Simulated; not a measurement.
## A point defect in SiO2: an electron-density study

Supercell: a = 9.51 Å, b = 9.51 Å, c = 9.51 Å, α = 117.52°, β = 117.52°, γ = 94.36°.

Theory: DFT PBE, scalar-relativistic, plane waves, PAW.

Core electrons are frozen (PAW), so the maps are meaningful between the atoms, not at the nuclei.

Part 1: The defect

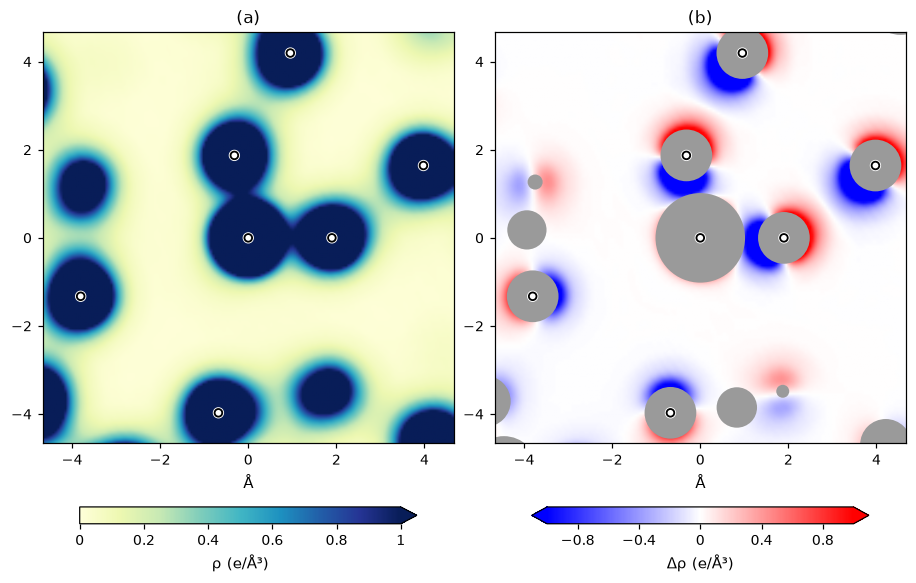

A point defect in SiO2, in a 48-site supercell (relaxed): (a) valence pseudo-density and (b) its difference from the perfect crystal, on a plane through the defect site (centre) and two of its neighbours; periodic copies of the defect may show near the edges. Circles mark nuclei; grey discs cover the cores in (b).

Host space group P4_32_12; k mesh 2×2×2, Gaussian smearing of 0.05 eV; spin-polarised. The defect started at one place with small seeded moments; other sites and spin states weren't tried.

> Which defect is it: Ta on a silicon site, interstitial H or interstitial Li?

Ta on a silicon site: the site holds an atom whose density differs from that of its host twins. Counted by group (filled d shells left out), the cell holds 1 valence electron more than the perfect one.

Part 2: Spin

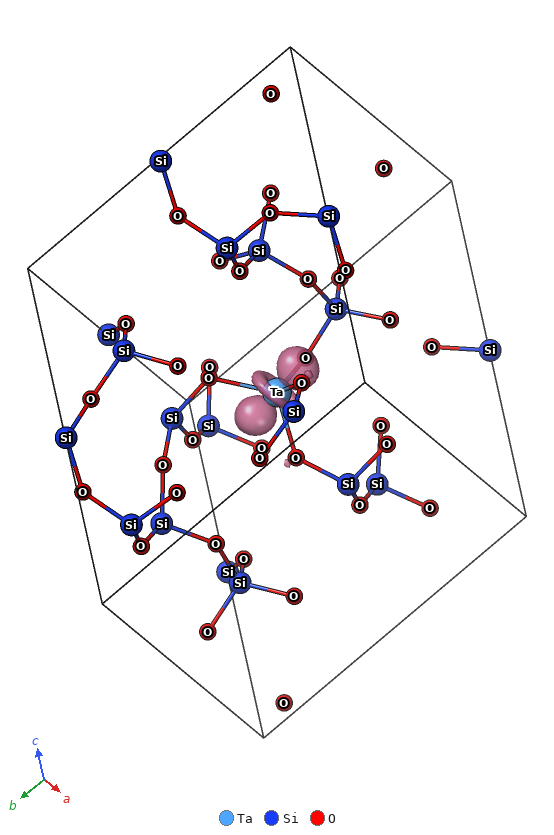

Ta on a silicon site in SiO2 (48-site supercell, relaxed). Spin density (up less down): pink surfaces at −0.1, none at +0.1 e/Å³, in the supercell (defect at the centre) seen at an oblique angle.

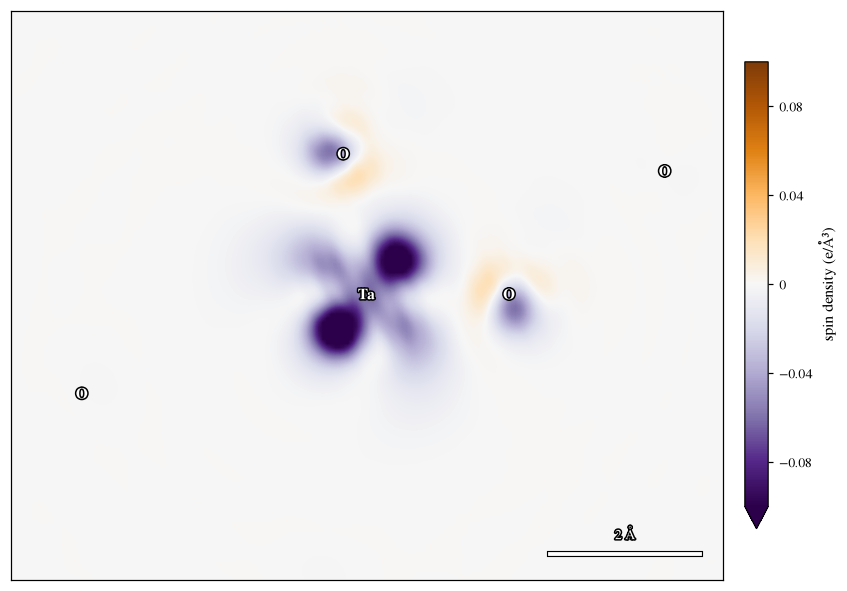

The same field as a map on a plane through the defect site (centre) and two of its neighbours; periodic copies of the defect may show near the edges.

> What does the spin density show?

The supercell carries 1.0 μB.
The unpaired spin is localised: over 95 % of it stands above the even share that like atoms far from the site hold, and about 90 % lies on the five atoms within 2.0 Å of the site, out of 48. The largest shares are on the Ta atom at the site (55 %) and four O atoms 1.9 Å from the site (35 % together).
Shares are sums over atomic cells sized by the Bader volumes, so neighbours' cells catch the tails of the central atom's orbitals, and their own moments can be near zero or opposite.

Part 3: States near the Fermi level

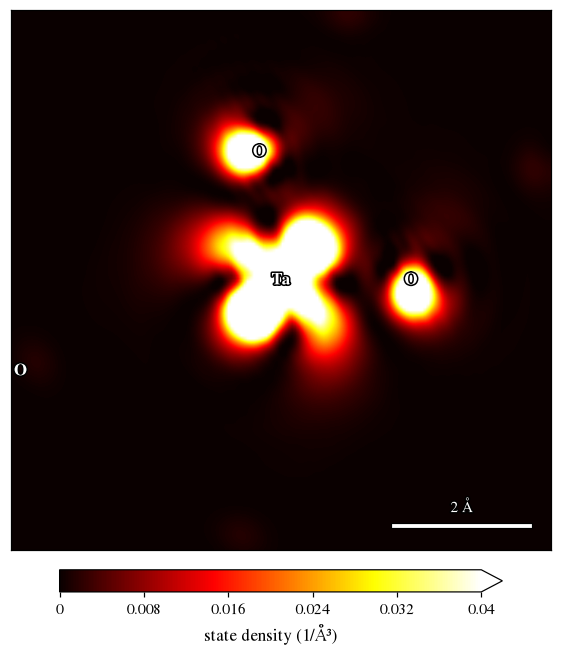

Ta on a silicon site in SiO2 (48-site supercell, relaxed). Density of the Kohn–Sham states between −0.58 and −0.47 eV from the Fermi level (set midway between the highest filled and lowest empty level), scaled to one electron: a map on a plane through the defect site (centre) and two of its neighbours; periodic copies of the defect may show near the edges.

> Describe this state.

The state is localised: over 95 % of it stands above the even share that like atoms far from the site hold, and about 90 % lies on the five atoms within 2.0 Å of the site, out of 48. The largest shares are on the Ta atom at the site (50 %) and four O atoms 1.9 Å from the site (40 % together).
- Shares are sums over atomic cells sized by the Bader volumes.
- Projected on a minimal set of atomic orbitals, a measure other than the cells, its character is Ta 5d (70 %) and O 2p (20 %).
- The window holds 1 spin-orbital, filled, all of one spin.
- The perfect supercell's gap on this k mesh is 5.7 eV (semilocal functionals narrow gaps, and a coarse mesh can miss the band edges).

Part 4: Changing the charge

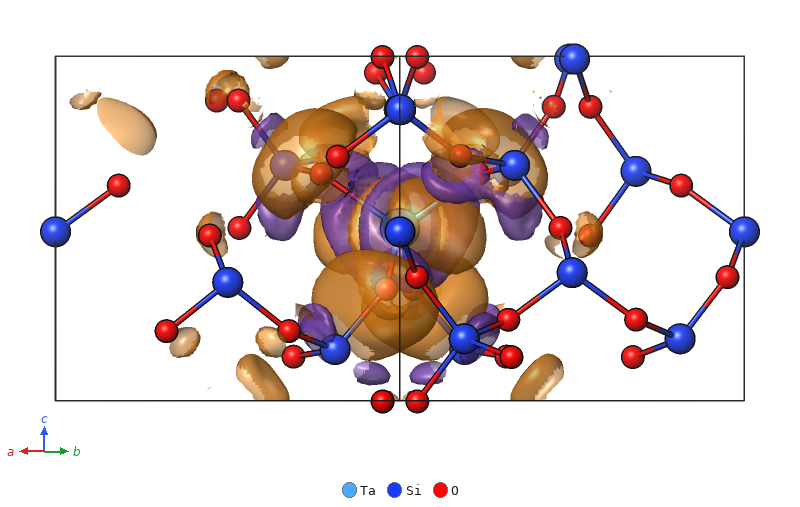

Ta on a silicon site in SiO2 (48-site supercell, charge +1 at the neutral defect's positions). Change of density from the neutral defect, for each electron removed, positive where density is lost: orange surfaces at +0.006 and purple ones at −0.006 1/Å³, in the supercell (defect at the centre) seen along [110] (the regions close to the nuclei are left out). Cores are masked to 1.0 Å (Ta), 0.8 Å (Si) and 0.6 Å (O).

Host space group P4_32_12; k mesh 2×2×2, Gaussian smearing of 0.05 eV; spin-polarised; the charge is compensated by a uniform background, with no correction for the cell's size. The defect started at one place with small seeded moments; other sites and spin states weren't tried.

> Where does the charge come from or go?

The map is the change of the whole density, so it holds the host's screening as well as the carrier: about 60 % of it stands above the even share that like atoms far from the site hold, and about 60 % lies on the five atoms within 2.0 Å of the site, out of 48. The largest shares are on the Ta atom at the site (20 %) and four O atoms 1.9 Å from the site (40 % together).
Shares are sums over atomic cells sized by the Bader volumes.
The moment goes from 1.0 to 0.0 μB.
The moment changes by about one μB, so the electron removed is of one spin; this alone doesn't say whether it belongs to the defect or to a host band.

Timing: 5 timed runs behind this (inputs of 48 atoms) took 10 s to 8.4 min of wall time each (median 3.8 min), on 4 threads of Arm Neoverse V1. Launch command: `dft run input.yaml --threads 4 --pin off --max-ram 10240MiB --backend cpu --events-out ev --progress --plain --runs-dir out`. The machines were shared, and the program was a development build.
